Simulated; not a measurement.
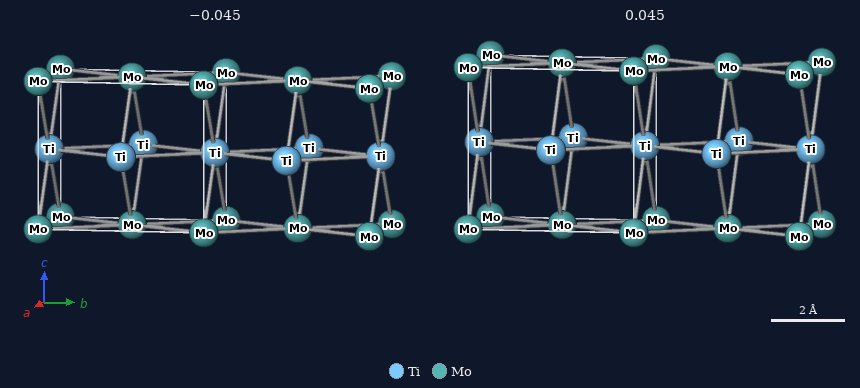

Crystalline TiMo (set up in Cmmm), under strain along c alone (the other axes held, atoms fixed by symmetry), with energies (extrapolated to zero smearing) counted from the relaxed crystal, which is the row at zero. The picture shows the first and the last member. A ball-and-stick model of the cell of the calculation, repeated 1 × 2 × 1 with one cell outlined, seen slightly off an axis.

Computed with an electronic-structure code: DFT PBE, scalar-relativistic, plane waves, PAW. (plane-wave cutoff 420 eV; k-point mesh 14 × 10 × 10; occupations gaussian; smearing width 0.1 eV; no spin polarisation)

| strain | energy (meV/atom) | a (Å) | b (Å) | c (Å) |
| --- | --- | --- | --- | --- |
| −0.045 | 27.28 | 3.184 | 4.663 | 4.106 |
| −0.03 | 11.61 | 3.184 | 4.663 | 4.170 |
| −0.015 | 2.72 | 3.184 | 4.663 | 4.235 |
| 0.0 | 0.00 | 3.184 | 4.663 | 4.299 |
| 0.015 | ? | ? | ? | ? |
| 0.03 | 10.68 | 3.184 | 4.663 | 4.428 |
| 0.045 | 22.97 | 3.184 | 4.663 | 4.492 |

**Estimate the missing row from the others, and compare with the calculation.**

A parabola through three neighbouring rows (−0.015, 0.0, 0.03) gives, with Lagrange weights, (−0.3333)(2.72) + (1.0000)(0.00) + (0.3333)(10.68) = 2.65 meV/atom. The calculation gives 2.82 meV/atom (a = 3.184 Å, b = 4.663 Å, c = 4.363 Å). The estimate is 0.17 meV/atom too low. From the first member to the last: Mo–Ti 2.598 → 2.753 Å, Mo–Ti 3.106 → 3.238 Å.

The whole series:

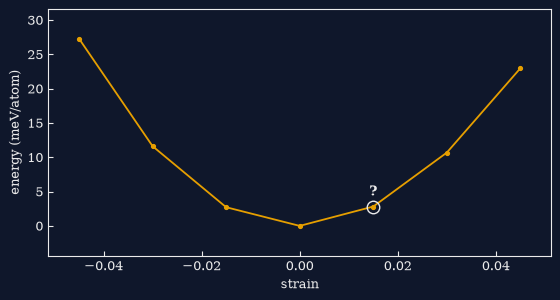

Timing: 7 of the runs behind this (PBE single point; inputs of 4 atoms) took 19 to 54 s of wall time each (median 28 s), on one thread (processor not recorded). The program was a development build.
